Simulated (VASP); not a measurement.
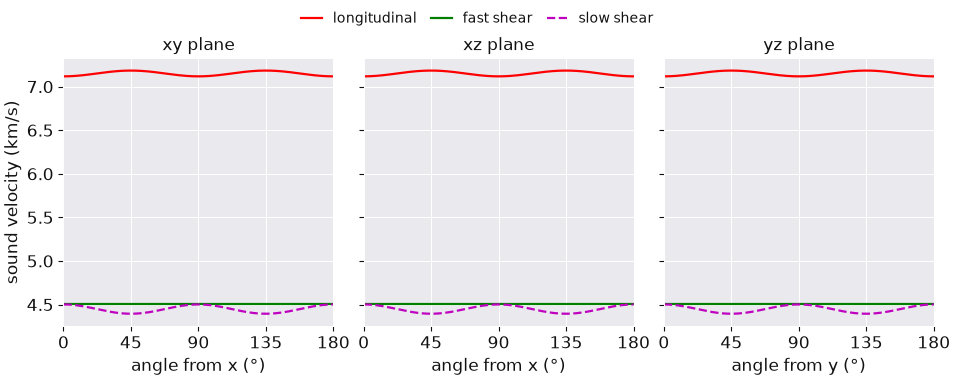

Plotted: sound velocities against the direction of travel in the xy, xz and yz planes, from the elastic constants and the density for Li₂S, space group Fm-3m (No. 225).

Starting cell:
```
CELL_PARAMETERS angstrom
0.00000 2.82731 2.82731
2.82731 0.00000 2.82731
2.82731 2.82731 0.00000
ATOMIC_POSITIONS crystal
Li 0.25000 0.25000 0.25000
Li 0.75000 0.75000 0.75000
S 0.00000 0.00000 0.00000
```

How it was computed, with VASP 6.6.1: plane-wave DFT, no spin polarisation; elastic constants in Voigt order on the axes of the given cell. Level: PBEsol.

- k mesh: 8×8×8
- occupations: Gaussian
- smearing width: 0.01 eV
- potentials: VASP PAW PBE potentials, recommended
- wave cutoff: 600 eV

Q: How fast does sound travel along the Cartesian axes?

A: Along x the longitudinal wave runs at 7.12 km/s and the transverse ones at 4.50 and 4.50 km/s, the same along y and z; along x + y they run at 7.18, 4.50 and 4.40 km/s (density 1.69 g/cm³).

The PBEsol elastic-constant run behind this (3 atoms in its input) took 11 min of wall time on one MPI rank of Intel Xeon Platinum 8488C (Sapphire Rapids). The command was `mpirun -np 1 vasp_std > vasp.out`. The host was shared, so the time is rough.
